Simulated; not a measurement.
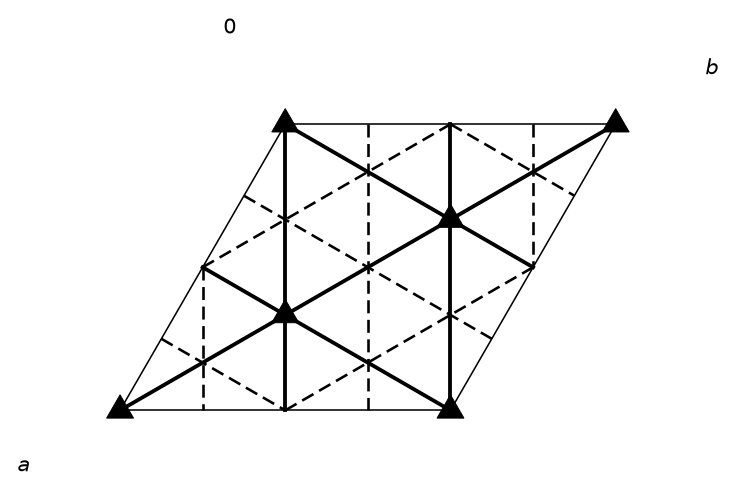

Symmetry elements of a space group, projected down c, computed from the operations of a computed or model structure of composition AlGaN2.

Graphical symbols as in the International Tables (origin upper left, heights as fractions; handed screw axes are marked by their printed symbols).

Q: Identify the space group.

A: P3m1, No. 156; primitive trigonal (hexagonal lattice), point group 3m, 6 general positions a cell.

Q: List the elements shown.

A: 3 axes along c at (0, 0), (1/3, 2/3), (2/3, 1/3); mirror planes holding c and [1 2 0] or [2 1 0] or [−1 1 0]; in-plane glide planes holding c and [1 2 0] or [2 1 0] or [−1 1 0]. Heights repeat every half period; positions are (a, b) fractions, modulo 1.

Q: Write the general positions (in any order).

A: x, y, z; −y, x−y, z; −x+y, −x, z; −y, −x, z; −x+y, y, z; x, x−y, z

The HSE06 single point behind this (4 atoms in its input) took 17 s (wall time) on 4 threads of Arm Neoverse N1, with a peak memory of 0.84 GiB. The host was shared, so the time is rough. The program was a development build.
